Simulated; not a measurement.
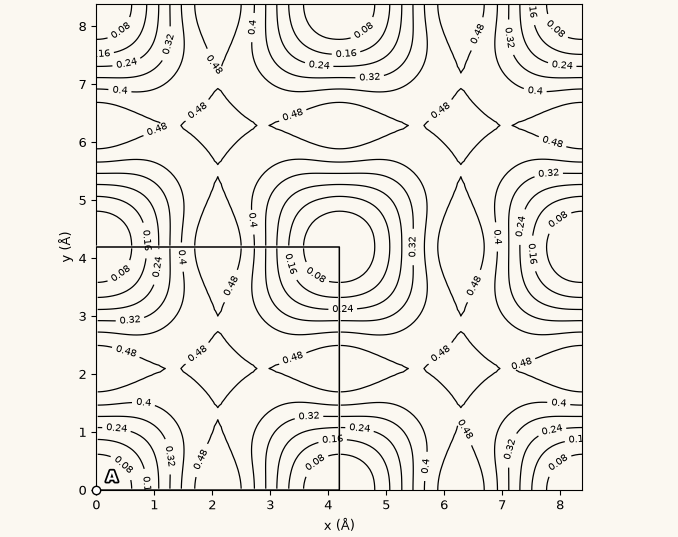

CdTe (Cmcm, No. 63; 8 atoms in the cell). Gamma surface: rigid slide across a plane, one fault a cell; the plane is (0 0 1) of the conventional cell, and the faces at the cut hold Cd/Te and Cd/Te. Places are given modulo a cell vector. The map is drawn in real space over the plane of the slide. Nothing is relaxed (rigid halves, spacing across the cut fixed). The scan uses a 12 × 12 grid; 78 points were computed and 66 follow by symmetry. Energies are in J/m², from the lowest grid point. Level of theory: DFT LDA, scalar-relativistic, plane waves, PAW. Settings: cutoff 420 eV, k-mesh 9×9×4 in the order of the run's cell vectors, gaussian smearing 0.15 eV, no spin polarisation.

In the figure: contour lines labelled in J/m², the outline of one cell of the 2 × 2 shown, the point A. Between grid points the surface is interpolated.

**Find the lowest pass out of the well at A.**

The easiest path leads from the well at (0/12, 0/12) of the cell vectors to its copy one period on. Its highest point lies about 0.48 J/m² above the bottom of the first well on the interpolated surface, at about (0.31, 0.50) of the cell vectors. The start is the relaxed structure and all else is held, so a fully relaxed path at this level can only be lower.

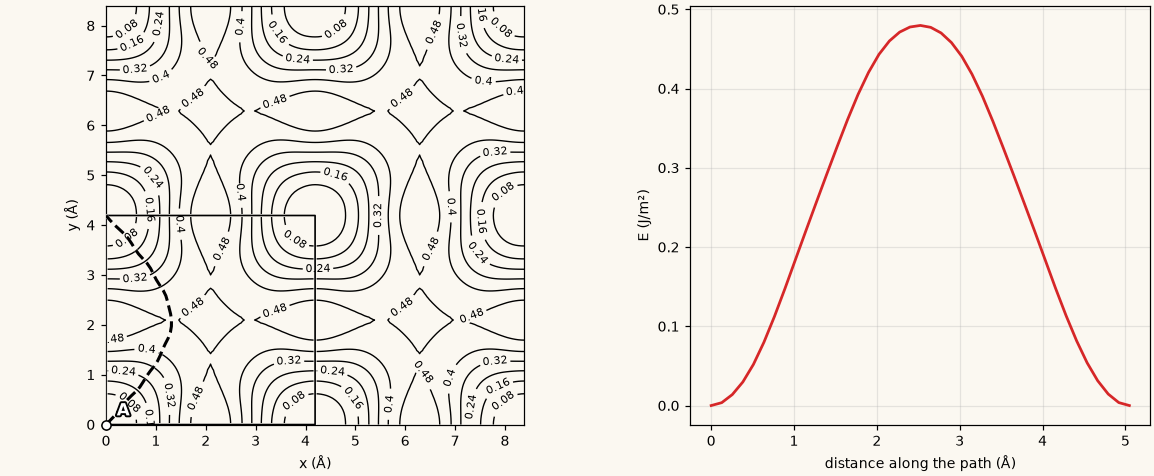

The picture shows contour lines labelled in J/m², a line along the lowest path, the outline of one cell of the 2 × 2 shown, the energy along the path at the right. Between grid points the surface is interpolated.

PAW datasets: the set soft_1.

Timing: the run behind this (8 atoms in its input) took 16 min of wall time on 4 threads of AMD EPYC 9B45 (Zen 5). Command: `dft run input.yaml --threads 4 --pin off --max-ram 8192MiB --backend cpu --events-out ev --progress --plain --runs-dir out`. The host was shared, and the program was a development build.
